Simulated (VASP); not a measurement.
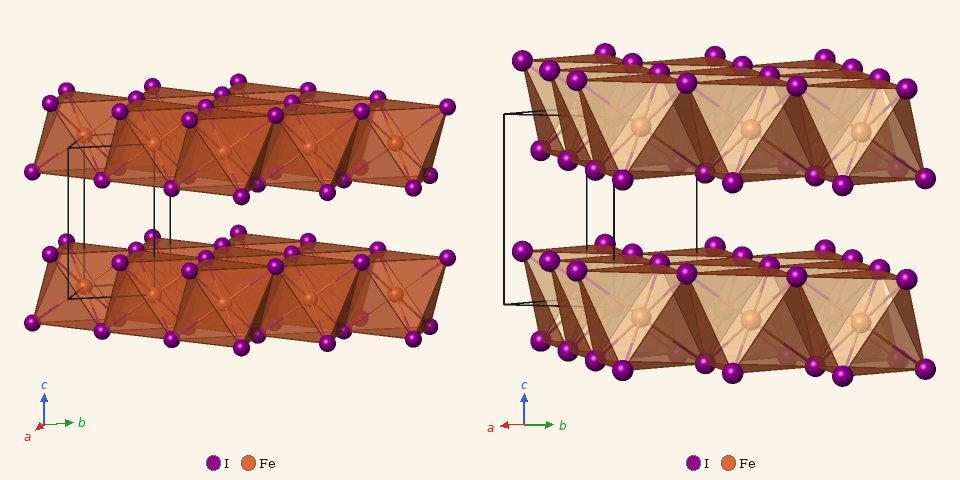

Polyhedra are drawn about Fe (bonds: Fe–I below 3.2 Å); other atoms are plain spheres. Two views of the same piece.

FeI2 (space group P-3m1, No. 164). Coordinates: an entry of the Crystallography Open Database, as set up for an electronic-structure calculation.

### What figure surrounds each Fe atom, and what does it share with the other drawn polyhedra?

Fe: FeI6 octahedron, sharing edges with six neighbours.

### How do these polyhedra hang together as a whole?

They form layers of edge-sharing octahedra parallel to (001).

Cost: the PBE single point behind this (3 atoms in its input) needed 1.7 min (wall time) on one MPI rank of Intel Xeon 6975P-C (Granite Rapids). Launch command: `mpirun -np 1 vasp_std > vasp.out`. The host was shared with other jobs.
